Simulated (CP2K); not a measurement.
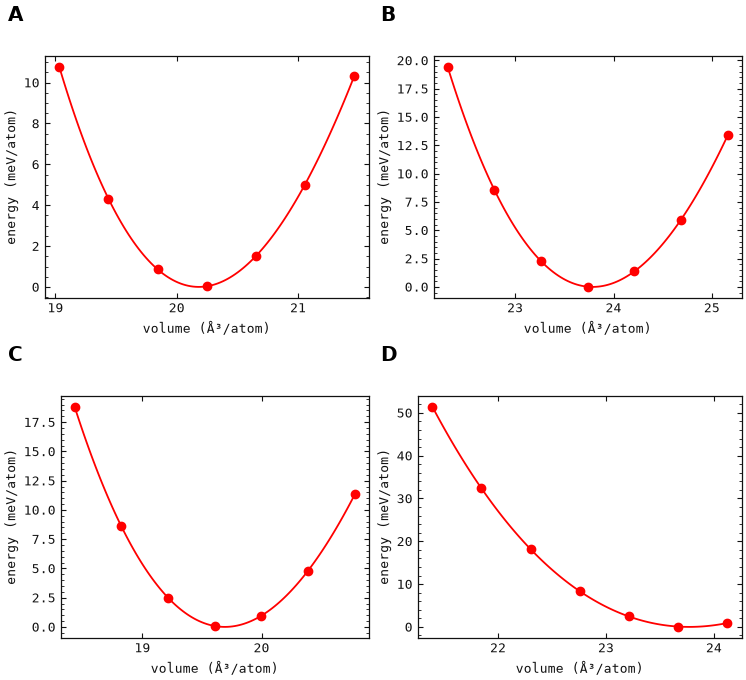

Each panel shows the energy against volume for one of these solids: AgCl, Pm-3m (No. 221); CdSe, Fm-3m (No. 225); Ge, Cmmm (No. 65); ZnSe, F-43m (No. 216).

How it was computed, with CP2K 2026.2: DFT in Gaussian orbitals with a plane-wave density, no spin polarisation; energies at scaled volumes of the given cell, shape and fractions fixed, counted from the fit's minimum, third-order Birch-Murnaghan fit. Level: PBE.

Question: Match the panels to the solids.

Answer: A is AgCl (energy from 0.03 meV/atom to 10.78 meV/atom, V0 20.18 Å³/atom, B0 46.4 GPa); B is CdSe (energy from 0.03 meV/atom to 19.45 meV/atom, V0 23.79 Å³/atom, B0 60.3 GPa); C is Ge (energy from 0.07 meV/atom to 18.82 meV/atom, V0 19.69 Å³/atom, B0 66.2 GPa); D is ZnSe (energy from 0.08 meV/atom to 51.44 meV/atom, V0 23.77 Å³/atom, B0 56.9 GPa).

For Ge, limits of the calculation: the atomic fractions, and in a volume scan the shape, are frozen while scaling, which makes layered, chain and framework solids too stiff.

Run times: 4 timed runs behind this (PBE equation of state) took 2.1 to 10 min of wall time each, on one thread of Arm Neoverse N1 or Intel Xeon Platinum 8488C (Sapphire Rapids). The hosts were shared with other jobs.
